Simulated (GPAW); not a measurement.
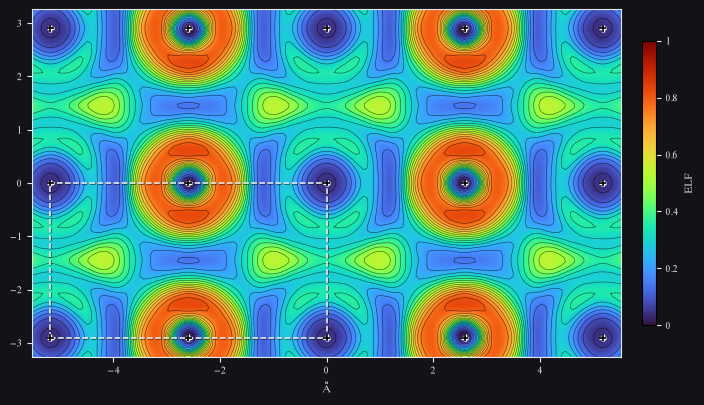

The electron localisation function on a plane through atoms (crosses mark nuclei in the plane).

Level of theory: Kohn-Sham DFT of a periodic cell, PBE, GPAW PAW data sets (gpaw-data 1.2.1) (GPAW).

Candidates:
A. TaN, a = 5.19 Å, b = 5.19 Å, c = 2.91 Å, α = 90.00°, β = 90.00°, γ = 120.00°. Space group P6/mmm; computed pressure about 9 GPa in this cell.
B. ZnS, a = 3.81 Å, b = 3.81 Å, c = 18.69 Å, α = 90.00°, β = 90.00°, γ = 120.00°. Space group P6₃mc; computed pressure about 2 GPa in this cell.
C. BN, a = 2.55 Å, b = 2.55 Å, c = 4.23 Å, α = 90.00°, β = 90.00°, γ = 120.00°. Space group P6₃mc; a cell that goes back to a database of computed crystals (as listed there, or changed since), not necessarily the ambient phase.

Which candidate gave the map?

Answer. Candidate A: TaN on the (100) plane of the conventional cell, which holds Ta and N. Ta–Ta (2.91 Å): the ELF is about 0.35 at the midpoint.

Time and hardware: 3 timed runs behind this (inputs of 4 to 12 atoms) took 26 s to 4.1 min of wall time each, on one thread of Arm Neoverse V1 or Intel Xeon 6975P-C (Granite Rapids). The hosts were shared, so the times are rough.
